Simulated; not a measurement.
## Ga: a changed input and its effect

System: Ga (1 atom in the cell).
Method of the first run: DFT PBE, scalar-relativistic, plane waves, PAW, no spin polarisation.

The structure was made by swapping elements on the sites of another compound; it need not be a known phase. Text and figures count atoms from 1; the logs count them from 0 in places.

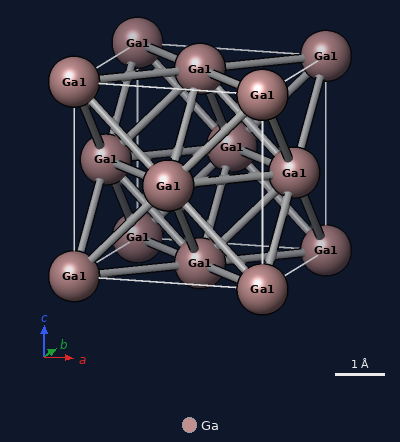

**Figure 1.** The structure (ball-and-stick view of the cell 4 times as large as that of the calculation, set on its symmetry axes, seen slightly off an axis; atoms are numbered from 1 in the order of the input).

**Input file, the first run**
```yaml
crystal:
  lattice:
    - [0.0, 2.0318758312, 2.0318758312]
    - [2.0318758312, 0.0, 2.0318758312]
    - [2.0318758312, 2.0318758312, 0.0]
  atoms:
    - { symbol: Ga, position: [0.0, 0.0, 0.0] }
basis:
  ecutwfc: 420
kpoints:
  mp_grid: { grid: [8, 8, 8] }
hamiltonian:
  xc: pbe
scf:
  occupations: { method: gaussian, width: 0.1 }
output:
  forces: true
  stress: true
  eigenvalues: true
```

Command:
```bash
dft run input.yaml --threads 1 --pin off --max-ram 2560MiB --backend cpu --events-out ev --progress --plain --runs-dir out
```

Hardware: 1 thread of Arm Neoverse V2, 112 GiB of memory available, shared host.

**Output, shortened to warnings, some set-up lines, iterations and results (the first run)**
```
Basis set: ecut = 420 eV, 331 PW (Γ), exchange–correlation on 40×40×40 points (8 copies of the dense FFT grid, shifted against one another)
Symmetry: 48 space group operations
k-points: 29 of 512
Initial density: superposition of atomic densities (neutral atoms: chi_scale 0, normalization atom), corrected by the library's trained network
[...]
SCF iter   1: F=—  HF=-3782.920465 eV  |F-HF|=—  |Δ(HF+E_count)|=         —  Δρ=1.04e-3  dr2=1.07e-4  ethr=1.77e-3  ⟨swp⟩=5.0  Hψ=1864  notcnv=0
SCF iter   2: F=—  HF=-3782.920384 eV  |F-HF|=—  |Δ(HF+E_count)|=   8.11e-5  Δρ=8.63e-4  dr2=4.55e-5  ethr=8.26e-7  ⟨swp⟩=2.1  Hψ=726  notcnv=0
SCF iter   3: F=—  HF=-3782.920377 eV  |F-HF|=—  |Δ(HF+E_count)|=   6.79e-6  Δρ=4.35e-4  dr2=1.09e-5  ethr=3.50e-7  ⟨swp⟩=2.0  Hψ=450  notcnv=0
SCF iter   4: F=—  HF=-3782.920396 eV  |F-HF|=—  |Δ(HF+E_count)|=   1.92e-5  Δρ=1.52e-4  dr2=2.19e-6  ethr=8.35e-8  ⟨swp⟩=2.0  Hψ=494  notcnv=0
SCF iter   5: F=—  HF=-3782.920394 eV  |F-HF|=—  |Δ(HF+E_count)|=   1.81e-6  Δρ=4.24e-5  dr2=1.71e-7  ethr=1.69e-8  ⟨swp⟩=2.0  Hψ=450  notcnv=0
SCF iter   6: F=-3782.920394 eV  HF=-3782.920394 eV  |F-HF|=1.21e-8  |Δ(HF+E_count)|=   1.27e-7  Δρ=8.44e-6  dr2=6.62e-9  ethr=7.69e-10  ⟨swp⟩=5.4  Hψ=1327  notcnv=0
SCF 1 converged in 6 iterations: F = -3782.920394 eV  dr2 = 6.62e-9
SCF converged after 6 iterations
Free energy (F): -3782.920394 eV
Harris-Foulkes:  -3782.920394 eV  (|F-HF|=1.21e-8)
Internal energy: -3782.915689 eV  (E = F + TS)
E sigma→0 (E₀):  -3782.918042 eV
Entropy (-TS):   -0.004705 eV (-4.705 meV/atom)
Fermi energy:    11.598402 eV
--- Per-component energies (eV) ---
  E_band       = -15.134750
  E_kinetic    = 115.961532
  E_local      = -1696.885168  (includes V_loc(G=0)·N_el)
  E_nonlocal   = 422.375496
  E_hartree    = 804.098070
  E_xc         = -70.101179
  E_vxc        = -59.120631  (∫ρ·V_xc dr)
  E_paw        = -1985.563172  (= ΣΔE_a)
  E_vpaw       = -405.657296  (= ΣTr[D̂ρ^β])
  E_aug_tail   = -0.000150  (compensation charges beyond the density's cutoff)
  E_ewald      = -1372.801117
  E_smearing   = -0.004705  (= −TS)
  E_closure    = 0.000000  (closes the sum)
  Σ components = -3782.920394   (vs F -3782.920394, Δ=0.00e0)
--- Forces (eV/Å), atoms counted from 1 ---
  atom   1  Ga    -0.00000000    -0.00000000     0.00000000
  max |Σ_I F_I| component: 7.81e-32 eV/Å
--- Stress (GPa, compression-positive) ---
        8.245143      -0.000000       0.000000
       -0.000000       8.245143       0.000000
       -0.000000      -0.000000       8.245143
  P = ⅓ Tr σ = 8.2451 GPa (82.451 kbar)
```

The input of the second run differs as follows (lines with − go, lines with + come):
```diff
-    - [0.0, 2.0318758312, 2.0318758312]
-    - [2.0318758312, 0.0, 2.0318758312]
-    - [2.0318758312, 2.0318758312, 0.0]
+    - [0.0, 2.118343422, 2.118343422]
+    - [2.118343422, 0.0, 2.118343422]
+    - [2.118343422, 2.118343422, 0.0]
-  mp_grid: { grid: [8, 8, 8] }
+  mp_grid: { grid: [18, 18, 18] }
+  mixing: { algorithm: msr1, beta: 0.05, ndim: 16 }
```

What does this change do to the results?

With the same functional and potentials, the second run lies 80.4 meV per atom lower (other lines of the input change too). The pressure goes from 8.25 to −0.08 GPa. The volume per atom goes from 16.78 to 19.01 Å³. The SCF takes 10 iterations against 6. The irreducible k-points go from 29 to 195. The plane waves at Γ go from 331 to 339.

**Output, shortened to warnings, some set-up lines, iterations and results (the second run)**
```
Basis set: ecut = 420 eV, 339 PW (Γ), exchange–correlation on 48×48×48 points (8 copies of the dense FFT grid, shifted against one another)
Symmetry: 48 space group operations
k-points: 195 of 5832
Initial density: superposition of atomic densities (neutral atoms: chi_scale 0, normalization atom), corrected by the library's trained network
[...]
SCF iter   1: F=—  HF=-3783.000816 eV  |F-HF|=—  |Δ(HF+E_count)|=         —  Δρ=1.36e-3  dr2=1.29e-4  ethr=1.77e-3  ⟨swp⟩=5.0  Hψ=12771  notcnv=0
SCF iter   2: F=—  HF=-3783.000683 eV  |F-HF|=—  |Δ(HF+E_count)|=   1.33e-4  Δρ=9.88e-4  dr2=8.01e-5  ethr=9.96e-7  ⟨swp⟩=2.2  Hψ=4635  notcnv=0
SCF iter   3: F=—  HF=-3783.000700 eV  |F-HF|=—  |Δ(HF+E_count)|=   1.69e-5  Δρ=8.71e-4  dr2=6.09e-5  ethr=6.16e-7  ⟨swp⟩=1.0  Hψ=2050  notcnv=0
SCF iter   4: F=—  HF=-3783.000707 eV  |F-HF|=—  |Δ(HF+E_count)|=   6.50e-6  Δρ=8.00e-4  dr2=5.17e-5  ethr=4.68e-7  ⟨swp⟩=1.0  Hψ=2050  notcnv=0
SCF iter   5: F=—  HF=-3783.000731 eV  |F-HF|=—  |Δ(HF+E_count)|=   2.45e-5  Δρ=6.15e-4  dr2=2.76e-5  ethr=3.98e-7  ⟨swp⟩=1.0  Hψ=2050  notcnv=0
SCF iter   6: F=—  HF=-3783.000753 eV  |F-HF|=—  |Δ(HF+E_count)|=   2.14e-5  Δρ=2.53e-4  dr2=6.41e-6  ethr=2.13e-7  ⟨swp⟩=2.0  Hψ=2338  notcnv=0
SCF iter   7: F=—  HF=-3783.000750 eV  |F-HF|=—  |Δ(HF+E_count)|=   2.38e-6  Δρ=1.91e-4  dr2=3.56e-6  ethr=4.93e-8  ⟨swp⟩=1.5  Hψ=2518  notcnv=0
SCF iter   8: F=—  HF=-3783.000749 eV  |F-HF|=—  |Δ(HF+E_count)|=   1.36e-6  Δρ=1.39e-4  dr2=1.83e-6  ethr=2.73e-8  ⟨swp⟩=1.6  Hψ=2620  notcnv=0
SCF iter   9: F=—  HF=-3783.000748 eV  |F-HF|=—  |Δ(HF+E_count)|=   1.24e-6  Δρ=4.89e-5  dr2=2.28e-7  ethr=1.41e-8  ⟨swp⟩=2.0  Hψ=3025  notcnv=0
SCF iter  10: F=-3783.000748 eV  HF=-3783.000748 eV  |F-HF|=3.29e-9  |Δ(HF+E_count)|=   1.74e-7  Δρ=3.99e-6  dr2=1.48e-9  ethr=7.69e-10  ⟨swp⟩=3.9  Hψ=9059  notcnv=0
SCF 1 converged in 10 iterations: F = -3783.000748 eV  dr2 = 1.48e-9
SCF converged after 10 iterations
Free energy (F): -3783.000748 eV
Harris-Foulkes:  -3783.000748 eV  (|F-HF|=3.29e-9)
Internal energy: -3782.998794 eV  (E = F + TS)
E sigma→0 (E₀):  -3782.999771 eV
Entropy (-TS):   -0.001953 eV (-1.953 meV/atom)
Fermi energy:    9.667166 eV
--- Per-component energies (eV) ---
  E_band       = -36.128695
  E_kinetic    = 114.484278
  E_local      = -1786.941833  (includes V_loc(G=0)·N_el)
  E_nonlocal   = 422.129019
  E_hartree    = 838.873354
  E_xc         = -69.367231
  E_vxc        = -58.089579  (∫ρ·V_xc dr)
  E_paw        = -1985.410828  (= ΣΔE_a)
  E_vpaw       = -405.454958  (= ΣTr[D̂ρ^β])
  E_aug_tail   = -0.000112  (compensation charges beyond the density's cutoff)
  E_ewald      = -1316.765442
  E_smearing   = -0.001953  (= −TS)
  E_closure    = -0.000000  (closes the sum)
  Σ components = -3783.000748   (vs F -3783.000748, Δ=0.00e0)
--- Forces (eV/Å), atoms counted from 1 ---
  atom   1  Ga    -0.00000000    -0.00000000     0.00000000
  max |Σ_I F_I| component: 6.98e-32 eV/Å
--- Stress (GPa, compression-positive) ---
       -0.081841      -0.000000      -0.000000
        0.000000      -0.081841      -0.000000
       -0.000000       0.000000      -0.081841
  P = ⅓ Tr σ = -0.0818 GPa (-0.818 kbar)
```

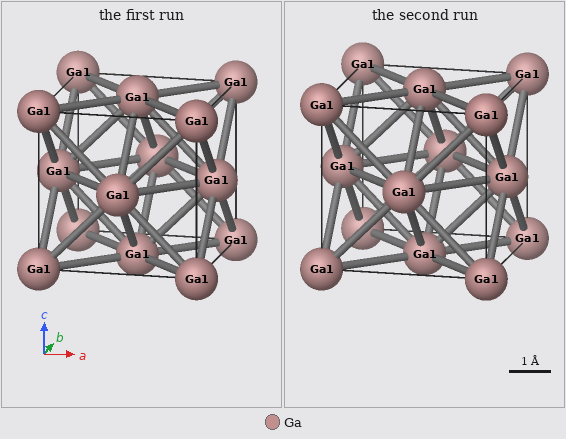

**Figure 2.** The two input geometries at one scale (ball-and-stick view of the cell 4 times as large as that of the calculation, set on its symmetry axes, seen slightly off an axis). No atom moves by more than 0.005 Å relative to the cell. The volume changes by +13.3 %, with a = b = c 4.064 → 4.237 Å (+4.3 %). Among the contacts that change: Ga1–Ga1 2.874 → 2.996 Å.

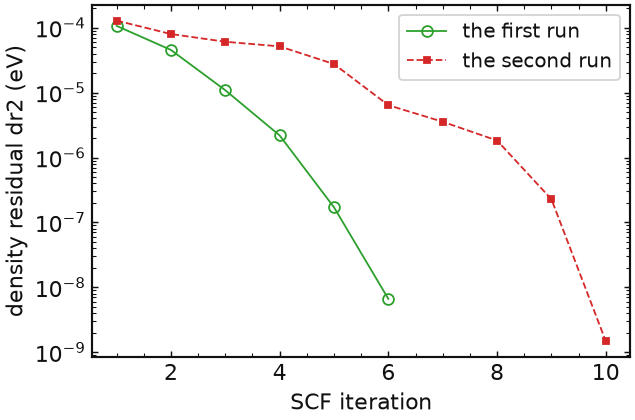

**Figure 3.** Convergence of the two runs: density residual dr2 against the SCF iteration. The first run takes 6 iterations in all, and the second run takes 10.

**The two runs side by side**

| quantity | the first run | the second run |
| --- | --- | --- |
| outcome | converged | converged |
| free energy per atom (eV) | −3782.9204 | −3783.0007 |
| energy per atom, smearing taken to zero (eV) | −3782.9180 | −3782.9998 |
| gap on the mesh (eV) | 0.00 | 0.00 |
| pressure (GPa) | 8.25 | −0.08 |
| volume per atom (Å³) | 16.78 | 19.01 |
| largest force (eV/Å) | 0.000 | 0.000 |
| SCF iterations | 6 | 10 |
| irreducible k-points | 29 | 195 |
| plane waves at Γ | 331 | 339 |

For the first run: The cell is under a pressure of 8.2 GPa at this level, so it is not at its volume of zero pressure.

Of two timed runs behind this, the shorter took 0.47 s of wall time and the longer 6.8 s, on one thread of Arm Neoverse V2. Among them: PBE single point, 0.47 s. The machines were shared with other jobs. The program was a development build.
